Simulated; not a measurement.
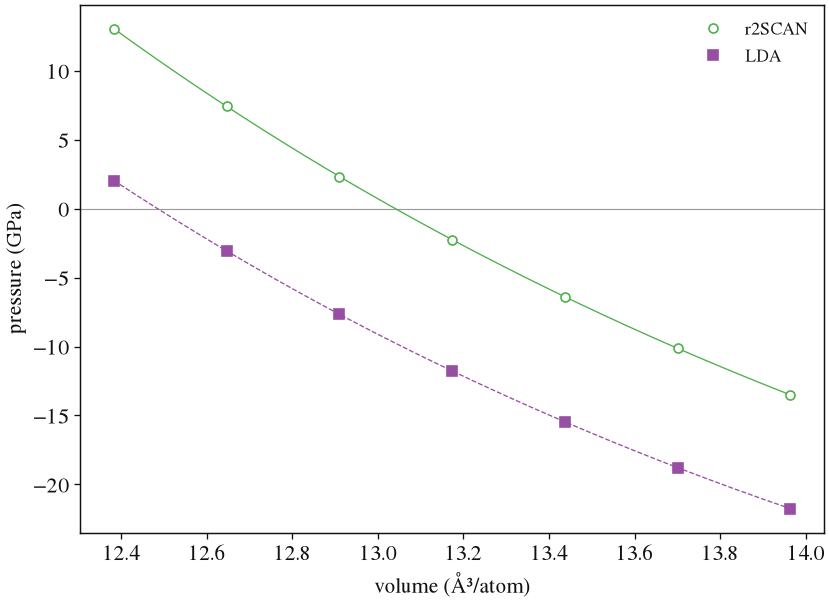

The figure shows the pressure against volume, with one curve for each functional, for ZrC (space group P6_3/mmc).

How it was computed, with an electronic-structure code: plane-wave DFT, no spin polarisation; energies at scaled volumes of the given cell, shape and fractions fixed, counted from the fit's minimum, third-order Birch-Murnaghan fit. All runs: no spin polarisation.

```json
{"setting": "k mesh", "value": "9×9×5"}
{"setting": "occupations", "value": "Fermi–Dirac"}
{"setting": "smearing width", "value": "0.05 eV"}
{"setting": "potentials", "value": "built-in PAW"}
```

Settings that differ: r2SCAN: density cutoff 2000 eV, wave cutoff 500 eV; LDA: density cutoff 1680 eV, wave cutoff 420 eV.

Q: Order the curves by fitted equilibrium volume, smallest first.

A: LDA 12.485, r2SCAN 13.041 Å³/atom.

Q: Order the curves by fitted bulk modulus, smallest first.

A: r2SCAN 226.9, LDA 245.1 GPa.

Q: For r2SCAN: read off the course of the pressure.

A: It falls from 13.04 GPa at volume 12.38 Å³/atom to −13.50 GPa at 13.96 Å³/atom, and changes sign near 13.04 Å³/atom.

Q: For LDA: read off the course of the pressure.

A: It falls from 2.03 GPa at volume 12.38 Å³/atom to −21.75 GPa at 13.96 Å³/atom, and changes sign near 12.49 Å³/atom.

Note: the atomic fractions, and in a volume scan the shape, are frozen while scaling, which makes layered, chain and framework solids too stiff.

Wall times with 4 atoms in the input: LDA single point (7 runs), 0.98 to 1.4 s each; r2SCAN single point (7 runs), 1.5 to 2 s each; LDA equation of state, 7.8 s; r2SCAN equation of state, 12 s. They ran on 2 threads of AMD EPYC 7R13 (Zen 3) or Intel Xeon 6975P-C (Granite Rapids). The times give a sense of scale, and aren't a controlled comparison. The hosts were shared with other jobs. The program was a development build.
